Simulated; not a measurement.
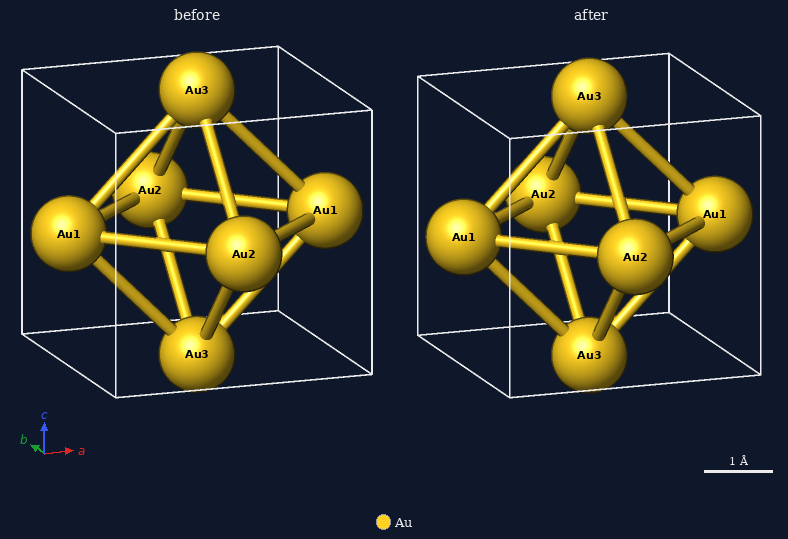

The structure of crystalline Au (set up in Pm-3m) (coarse preliminary run) before (left) and after (right) a relaxation, at one scale.

The picture is a ball-and-stick view of the cell of the calculation, seen slightly off an axis.

Case: 2 of 2 Li taken out, relaxed.

Level of theory: DFT PBE, scalar-relativistic, plane waves, PAW.

Input file:
```yaml
crystal:
  lattice:
    - [4.0615496088, 0.0, 0.0]
    - [0.0, 4.0615496088, 0.0]
    - [0.0, 0.0, 4.0615496088]
  atoms:
    - { symbol: Au, position: [0.0, 0.5, 0.5] }
    - { symbol: Au, position: [0.5, 0.0, 0.5] }
    - { symbol: Au, position: [0.5, 0.5, 0.0] }
basis:
  ecutwfc: 420
kpoints:
  mp_grid: { grid: [6, 6, 6] }
hamiltonian:
  xc: pbe
scf:
  occupations: { method: gaussian, width: 0.1 }
output:
  forces: true
  stress: true
  eigenvalues: true
relax:
  adjacent_minimum: "off"
  f_tol: 0.0325
  max_steps: 70
  cell: { stress_tol: 0.24 }
```

Run as
```bash
dft run input.yaml --threads 2 --pin off --max-ram 5120MiB --backend cpu --events-out ev --progress --plain --runs-dir out
```

Summarise the run.

Answer. No atom moves by more than 0.005 Å relative to the cell. The drawn cell changes as follows: a = b = c 4.062 → 3.980 Å (−2.0 %); the volume changes by −5.9 %. Among the contacts that change: Au1–Au2 2.872 → 2.814 Å. The space group stays Pm-3m (No. 221). Over 2 accepted moves (4 points after the start) the energy falls by 23.3 meV per atom. All forces vanish by symmetry, so only the cell relaxes. Pressure: −5.48 GPa at the start and 0.22 GPa at the end. The line search rejected the trial step at point 1 of the run, counted from 0. The SCF was repeated once at an unchanged geometry on a basis and grid sized afresh for the cell, which shifted the energy by 0.4 meV per atom at most.

Time and hardware: the PBE cell relaxation behind this (3 atoms in its input) took 4.6 s of wall time on 2 threads of Intel Xeon Platinum 8488C (Sapphire Rapids), with a peak memory of 0.44 GiB. The host was shared with other jobs. The program was a development build.
